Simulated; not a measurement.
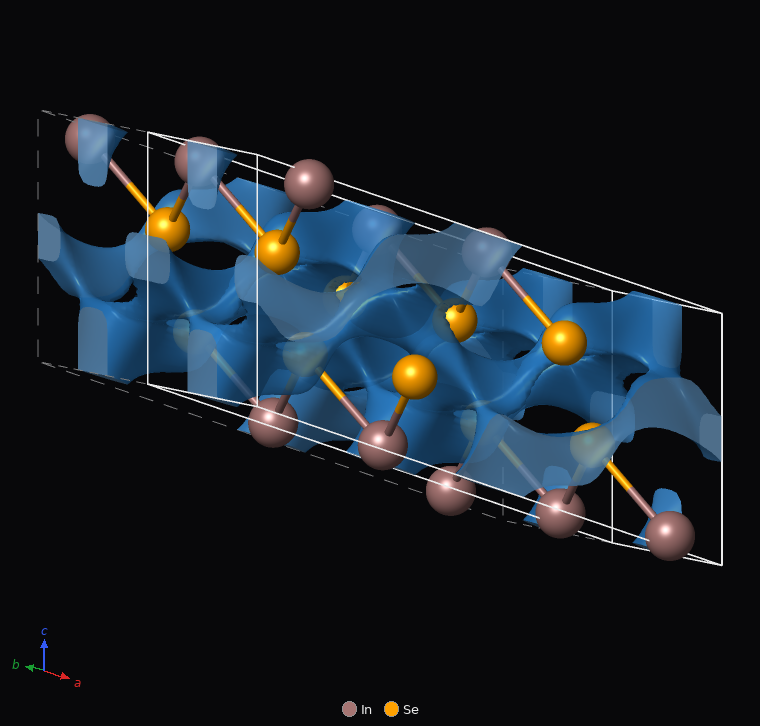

Crystal voids of InSe in space group C2/m: the blue surface encloses the regions where the procrystal electron density, the sum of the densities of spherically averaged neutral Hartree-Fock atoms, is below 0.007 e/bohr³ (1×2×1 cells, view from a free direction). No self-consistent density enters. Pale faces close the region where the drawn box cuts it. From Rb on the atoms have core potentials, so only their outer electrons count. The usual level for crystal voids is 0.002 e/bohr³; this crystal has almost no region below it, so a higher level is used, which marks the interstitial space of lowest density.

Origin of the cell: the input geometry of an electronic-structure calculation (not necessarily at equilibrium).

```
CELL_PARAMETERS angstrom
11.65279 0.00000 0.00000
0.00000 4.10930 0.00000
-1.72323 0.00000 4.77135
ATOMIC_POSITIONS crystal
In 0.11180 0.00000 0.95316
In 0.38820 0.50000 0.04684
Se 0.33907 0.00000 0.33104
Se 0.16093 0.50000 0.66896
In 0.61180 0.50000 0.95316
In 0.88820 0.00000 0.04684
Se 0.83907 0.50000 0.33104
Se 0.66093 0.00000 0.66896
```

Q: What share of the cell is void by this measure?

A: The voids take about 13 % of the cell (30 Å³ of 228.5 Å³) and are bounded by about 110 Å² of surface per cell.

Q: What shape does the empty space take in three dimensions?

A: Where they connect, they form a three-dimensional network.

Q: How low does the density fall, and where?

A: To about 0.0044 e/bohr³ near 0.05, 0.50, 0.17 (fractional), 2.4 Å from the nearest nucleus.

Q: At what density do the voids first join through the crystal?

A: At about 0.0062 e/bohr³, as one-dimensional channels along [101].

The calculation behind this (4 atoms in its input) took 3.8 min (wall time) on one thread of Arm Neoverse V2. The command was `dft run input.yaml --threads 1 --pin off --max-ram 4096MiB --backend cpu --events-out ev --progress --plain --runs-dir out`. The host was shared with other jobs. The program was a development build.
